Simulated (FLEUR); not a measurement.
# Re (Fm-3m) in FLEUR: a series of runs

The runs below take Re through density of states, with LDA+U, PW91+U.

Everything below comes from runs of FLEUR MaX-R8.1 (later development tree). Logs are shortened: lines on timing, memory, paths and dates and some standing lists are left out, and cuts for length are marked.

### Step 1. The undisturbed crystal

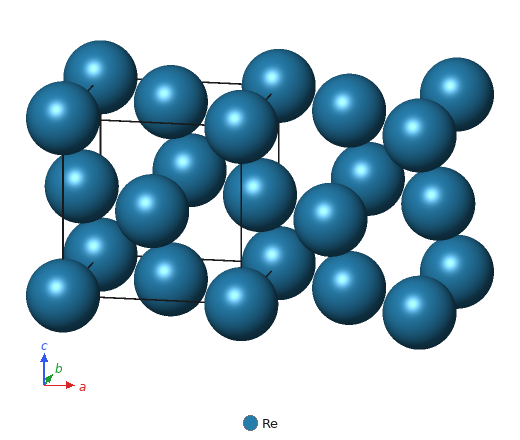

The structure, seen slightly off an axis (rhenium blue).

This isn't the form of Re at room conditions, which is hcp.

### Step 2. Density of states, LDA+U, collinear spin, ferromagnetic start, spin-orbit coupling (volume scaled by 0.96)

Input file inp.xml:

```xml
<?xml version="1.0" encoding="UTF-8" standalone="no"?>
<fleurInput fleurInputVersion="0.39">
   <comment>
      Re                                                                                                  
   </comment>
   <calculationSetup>
      <cutoffs Kmax="4.5" Gmax="22.5" GmaxXC="22.5" numbands="all"/>
      <scfLoop itmax="100" minDistance="0.0002" maxIterBroyd="50" imix="Anderson" alpha="0.05" precondParam="0.0" spinf="2.0" sdNocoIR="T"/>
      <coreElectrons ctail="T" frcor="F" kcrel="0" coretail_lmax="0"/>
      <xcFunctional name="vwn" relativisticCorrections="F"/>
      <magnetism jspins="2"/>
      <soc l_soc="T" theta="1.5707963" phi="0.0" spav="F"/>
      <expertModes spex="0" secvar="F"/>
      <geometryOptimization l_f="F" forcealpha="1.0" forcemix="BFGS" epsdisp="0.00001" epsforce="0.00001"/>
      <ldaU l_linMix="F" mixParam="0.05" spinf="1.0"/>
   </calculationSetup>
   <cell>
      <bzIntegration valenceElectrons="29.0" mode="hist" fermiSmearingEnergy="0.00367493">
         <kPointListSelection listName="default-1"/>
         <!-- k-points included here -->
         <xi:include xmlns:xi="http://www.w3.org/2001/XInclude" href="kpts.xml"> </xi:include>
      </bzIntegration>
      <!-- symmetry operations included here -->
      <xi:include xmlns:xi="http://www.w3.org/2001/XInclude" href="sym.xml"> </xi:include>
      <bulkLattice scale="1.0">
         <bravaisMatrix>
            <row-1>    0.0000000000000000     3.6817676546365150     3.6817676546365150</row-1>
            <row-2>    3.6817676546365150     0.0000000000000000     3.6817676546365150</row-2>
            <row-3>    3.6817676546365150     3.6817676546365150     0.0000000000000000</row-3>
         </bravaisMatrix>
      </bulkLattice>
   </cell>
   <atomSpecies>
      <species name="Rhenium (R1.000" element="Re" atomicNumber="75">
         <mtSphere radius="2.41" gridPoints="797" logIncrement="0.017"/>
         <atomicCutoffs lmax="9" lnonsphr="7"/>
         <electronConfig flipSpins="F">
            <coreConfig>(1s1/2) (2s1/2) (2p1/2) (2p3/2) (3s1/2) (3p1/2) (3p3/2) (4s1/2) (3d3/2) (3d5/2) (4p1/2) (4p3/2) (4d3/2) (4d5/2)</coreConfig>
            <valenceConfig>(5s1/2) (5p1/2) (5p3/2) (6s1/2) (4f5/2) (4f7/2) (5d3/2) (5d5/2)</valenceConfig>
            <stateOccupation state="(5d3/2)" spinUp="1.0" spinDown="1.0"/>
            <stateOccupation state="(5d5/2)" spinUp="2.0" spinDown="1.0"/>
         </electronConfig>
         <energyParameters s="6" p="6" d="5" f="4"/>
         <ldaU l="2" U="7" J="0.5" l_amf="F"/>
         <lo type="SCLO" l="0" n="5" eDeriv="0"/>
         <lo type="SCLO" l="1" n="5" eDeriv="0"/>
         <lo type="SCLO" l="3" n="4" eDeriv="2"/>
      </species>
   </atomSpecies>
   <atomGroups>
      <atomGroup species="Rhenium (R1.000">
         <relPos label="                   1">.0000000000 .0000000000 .0000000000</relPos>
         <force calculate="T" relaxXYZ="TTT"/>
      </atomGroup>
   </atomGroups>
   <output dos="F" band="F" slice="F">
      <checks vchk="F" cdinf="F"/>
      <bandDOS minEnergy="-.5*Htr" maxEnergy="0.5*Htr" sigma="0.015" storeEVData="T"/>
      <vacuumDOS vacdos="F" integ="F" star="F" nstars="0" locx1="0.0" locy1="0.0" locx2="0.0" locy2="0.0" nstm="0" tworkf="0.0"/>
      <unfoldingBand unfoldBand="F" supercellX="1" supercellY="1" supercellZ="1"/>
      <plotting iplot="0" polar="F">
         <plot TwoD="T" vec1="  1.0  0.0  0.0" vec2="  0.0  1.0  0.0" vec3="  0.0  0.0  1.0" zero="  0.0  0.0  0.0" file="plot"/>
      </plotting>
      <chargeDensitySlicing numkpt="0" minEigenval="0.0" maxEigenval="0.0" nnne="0" pallst="F"/>
      <specialOutput eonly="F"/>
      <moessbauerParams electricFieldGradient="T" isomerShift="T" coreHyperfine="T" valenceHyperfine="T"/>
      <magneticCircularDichroism mcd="F" energyLo="-10.0" energyUp="0.0"/>
   </output>
  <!-- We include the file relax.xml here to enable relaxations (see documentation) -->
  <xi:include xmlns:xi="http://www.w3.org/2001/XInclude" href="relax.xml"> <xi:fallback/> </xi:include>
</fleurInput>
```

Input file crystal.txt:

```
Re
&input cartesian=F /
0.0000000000  1.9483075387  1.9483075387
1.9483075387  0.0000000000  1.9483075387
1.9483075387  1.9483075387  0.0000000000
1.8897261246
1.0 1.0 1.0

1
75 0.0000000000  0.0000000000  0.0000000000 : 1.000

&soc 1.5707963 0.0 /
&kpt div1=8 div2=8 div3=8 gamma=T /
```

Input file inp.xml (dos):

```
<?xml version="1.0" encoding="UTF-8" standalone="no"?>
<fleurInput fleurInputVersion="0.39">
   <comment>
      Re                                                                                                  
   </comment>
   <calculationSetup>
      <cutoffs Kmax="4.5" Gmax="22.5" GmaxXC="22.5" numbands="all"/>
      <scfLoop itmax="100" minDistance="0.0002" maxIterBroyd="50" imix="Anderson" alpha="0.05" precondParam="0.0" spinf="2.0" sdNocoIR="T"/>
      <coreElectrons ctail="T" frcor="F" kcrel="0" coretail_lmax="0"/>
      <xcFunctional name="vwn" relativisticCorrections="F"/>
      <magnetism jspins="2"/>
      <soc l_soc="T" theta="1.5707963" phi="0.0" spav="F"/>
      <expertModes spex="0" secvar="F"/>
      <geometryOptimization l_f="F" forcealpha="1.0" forcemix="BFGS" epsdisp="0.00001" epsforce="0.00001"/>
      <ldaU l_linMix="F" mixParam="0.05" spinf="1.0"/>
   </calculationSetup>
   <cell>
      <bzIntegration valenceElectrons="29.0" mode="hist" fermiSmearingEnergy="0.00367493">
         <kPointListSelection listName="default-1"/>
         <!-- k-points included here -->
         <xi:include xmlns:xi="http://www.w3.org/2001/XInclude" href="kpts.xml"> </xi:include>
      </bzIntegration>
      <!-- symmetry operations included here -->
      <xi:include xmlns:xi="http://www.w3.org/2001/XInclude" href="sym.xml"> </xi:include>
      <bulkLattice scale="1.0">
         <bravaisMatrix>
            <row-1>    0.0000000000000000     3.6817676546365150     3.6817676546365150</row-1>
            <row-2>    3.6817676546365150     0.0000000000000000     3.6817676546365150</row-2>
            <row-3>    3.6817676546365150     3.6817676546365150     0.0000000000000000</row-3>
         </bravaisMatrix>
      </bulkLattice>
   </cell>
   <atomSpecies>
      <species name="Rhenium (R1.000" element="Re" atomicNumber="75">
         <mtSphere radius="2.41" gridPoints="797" logIncrement="0.017"/>
         <atomicCutoffs lmax="9" lnonsphr="7"/>
         <electronConfig flipSpins="F">
            <coreConfig>(1s1/2) (2s1/2) (2p1/2) (2p3/2) (3s1/2) (3p1/2) (3p3/2) (4s1/2) (3d3/2) (3d5/2) (4p1/2) (4p3/2) (4d3/2) (4d5/2)</coreConfig>
            <valenceConfig>(5s1/2) (5p1/2) (5p3/2) (6s1/2) (4f5/2) (4f7/2) (5d3/2) (5d5/2)</valenceConfig>
            <stateOccupation state="(5d3/2)" spinUp="1.0" spinDown="1.0"/>
            <stateOccupation state="(5d5/2)" spinUp="2.0" spinDown="1.0"/>
         </electronConfig>
         <energyParameters s="6" p="6" d="5" f="4"/>
         <ldaU l="2" U="7" J="0.5" l_amf="F"/>
         <lo type="SCLO" l="0" n="5" eDeriv="0"/>
         <lo type="SCLO" l="1" n="5" eDeriv="0"/>
         <lo type="SCLO" l="3" n="4" eDeriv="2"/>
      </species>
   </atomSpecies>
   <atomGroups>
      <atomGroup species="Rhenium (R1.000">
         <relPos label="                   1">.0000000000 .0000000000 .0000000000</relPos>
         <force calculate="T" relaxXYZ="TTT"/>
      </atomGroup>
   </atomGroups>
   <output dos="T" band="F" slice="F">
      <checks vchk="F" cdinf="F"/>
      <bandDOS minEnergy="-0.8*Htr" maxEnergy="0.5*Htr" sigma="0.005" storeEVData="T"/>
      <vacuumDOS vacdos="F" integ="F" star="F" nstars="0" locx1="0.0" locy1="0.0" locx2="0.0" locy2="0.0" nstm="0" tworkf="0.0"/>
      <unfoldingBand unfoldBand="F" supercellX="1" supercellY="1" supercellZ="1"/>
      <plotting iplot="0" polar="F">
         <plot TwoD="T" vec1="  1.0  0.0  0.0" vec2="  0.0  1.0  0.0" vec3="  0.0  0.0  1.0" zero="  0.0  0.0  0.0" file="plot"/>
      </plotting>
      <chargeDensitySlicing numkpt="0" minEigenval="0.0" maxEigenval="0.0" nnne="0" pallst="F"/>
      <specialOutput eonly="F"/>
      <moessbauerParams electricFieldGradient="T" isomerShift="T" coreHyperfine="T" valenceHyperfine="T"/>
      <magneticCircularDichroism mcd="F" energyLo="-10.0" energyUp="0.0"/>
   </output>
  <!-- We include the file relax.xml here to enable relaxations (see documentation) -->
  <xi:include xmlns:xi="http://www.w3.org/2001/XInclude" href="relax.xml"> <xi:fallback/> </xi:include>
</fleurInput>
```

Potentials or basis: all-electron, FLAPW.

The run is started by

```bash
$ inpgen -f crystal.txt -profile moderate
$ # inp.xml edited to the form shown
$ fleur_MPI
$ fleur_MPI   # second run, on inp.xml (dos)
```

What it wrote:

```text
Welcome to FLEUR        (www.flapw.de)
      MaX-Release 8.1          (www.max-centre.eu)

 ========== k-point set info ==========
 Selected k-point list: default-1
 k-point list type: mesh
 8 x 8 x 8
 Number of k points: 78

 ------------Calculation Setup---------------------------
 Number of MPI-tasks      :            1
 Number of PE/node        :            1
 Number of OMP-threads    :            1
 Most efficient MPI parallelization for:
           1           2           3           6          13          26          39          78
 Additional eigenvalue parallelization possible
 Number of basis functions:          190
 Approximate size of matrices (H+S) per k-point:         0.001 GB
 --------------------------------------------------------
 no density matrix found ... skipping LDA+U
 Complex matrix made real
 Complex matrix made real
 Reset of history
 Iteration:     1   Distance:      13.23804572 me/bohr^3
 Iteration:     2   Distance:      13.15639658 me/bohr^3
 Iteration:     3   Distance:      11.94476859 me/bohr^3
 Iteration:     4   Distance:       6.00846362 me/bohr^3
 Iteration:     5   Distance:       2.46340172 me/bohr^3
 Iteration:     6   Distance:       2.61166839 me/bohr^3
 Iteration:     7   Distance:       1.87335862 me/bohr^3
 Iteration:     8   Distance:       1.43638200 me/bohr^3
 Iteration:     9   Distance:       0.52244480 me/bohr^3
 Iteration:    10   Distance:       0.50009810 me/bohr^3
[... 8 lines left out ...]
 Iteration:    19   Distance:       0.05919749 me/bohr^3
 Iteration:    20   Distance:       0.00587306 me/bohr^3
 Iteration:    21   Distance:       0.00526971 me/bohr^3
 Iteration:    22   Distance:       0.00375271 me/bohr^3
 Iteration:    23   Distance:       0.00454781 me/bohr^3
 Iteration:    24   Distance:       0.00336427 me/bohr^3
 Iteration:    25   Distance:       0.00058423 me/bohr^3
 Iteration:    26   Distance:       0.00057984 me/bohr^3
 Iteration:    27   Distance:       0.00083021 me/bohr^3
 Iteration:    28   Distance:       0.00017247 me/bohr^3

 ********************************************************************
 Run finished successfully
 Stop message:
   all done
 ********************************************************************
```

It took 8.7 min on 1 thread of Arm Neoverse V2, shared host; peak memory 0.25 GiB.

What came out:

* Free energy: -454653.2125 eV
* Band gap on the k mesh: none (metal or under the smearing width)
* Net moment: 0.00 μB per cell
* Valence electrons inside the program's atomic spheres: Re 26.91 (radii Re 2.41 bohr)

Levels at points of the mesh, in eV from the Fermi level:
```
           k point  band 27  band 28  band 29  band 30  band 31  band 32  band 33  band 34
(0.00, 0.00, 0.00)    -2.57    -2.57    -1.62    -1.62     1.57     1.57     1.78     1.78
(0.00, 0.00, 0.50)    -1.58    -1.58    -0.15    -0.15     3.39     3.39     4.19     4.19
(0.00, 0.50, 0.50)     2.31     2.31     3.70     3.70     3.94     3.94     5.05     5.05
(0.50, 0.00, 0.50)     2.31     2.31     3.53     3.53     4.11     4.11     5.06     5.06
```

Orbital moments (μB): Re -0.000

Core levels (eV from the Fermi level):
```
atom                                                                                                                                                                                                           levels
1 Re  1s1/2 -71499.8, 2s1/2 -12385.8, 2p1/2 -11854.0, 2p3/2 -10415.7, 3s1/2 -2863.5, 3p1/2 -2625.8, 3p3/2 -2313.6, 4s1/2 -593.3, 3d3/2 -1913.4, 3d5/2 -1845.6, 4p1/2 -494.2, 4p3/2 -421.1, 4d3/2 -258.2, 4d5/2 -244.7
```

The state reached can hang on the start; a lower one may exist.

(Part 1 of 2 ends here.)
